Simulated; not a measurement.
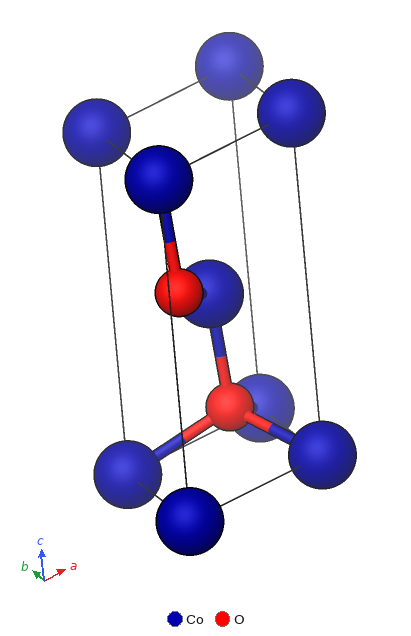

Shown here is a ball-and-stick view of the crystal, taken slightly off an axis. The unit cell is outlined; an atom on or near a face, edge or corner is repeated at each equivalent position.

CoO, a = 3.20 Å, b = 3.20 Å, c = 5.46 Å, α = 72.92°, β = 72.92°, γ = 60.00°.

Calculation details: unnamed code, DFT PBEsol, scalar-relativistic, plane waves, PAW; an energy cutoff of 420 eV, k-points about 0.13 Å⁻¹ apart, Gaussian smearing of 0.1 eV, collinear spins. The state is antiferromagnetic, in a cell of 4 atoms.

Question: Does it come out as a metal, or with a gap?

Answer: No gap: in this calculation bands cross the Fermi level.

Question: Which way would the volume go on relaxing?

Answer: The computed pressure is -9.8 GPa (stretched: it would shrink). The stress isn't hydrostatic: its largest component is 11.0 GPa in size.

The initial geometry was a structure listed in the Materials Project. Earlier steps of the study, as a rule a relaxation of our own, may have changed the cell and positions, so they can lie some per cent off the listed ones. It went into a calculation with the program.

At this level of theory the run's own cell isn't at rest (stretched, at -10 GPa), so its distances can differ from those at equilibrium, the more so the softer the solid, and its magnetic state may change on relaxation.

The PBEsol single point behind this (4 atoms in its input) needed 5 min (wall time) on one thread of Arm Neoverse V2, with a peak memory of 1.5 GiB. The command was `dft run input.yaml --threads 1 --pin off --max-ram 2560MiB --backend cpu --events-out ev --progress --plain --runs-dir out`. The host was shared with other jobs. The program was a development build.
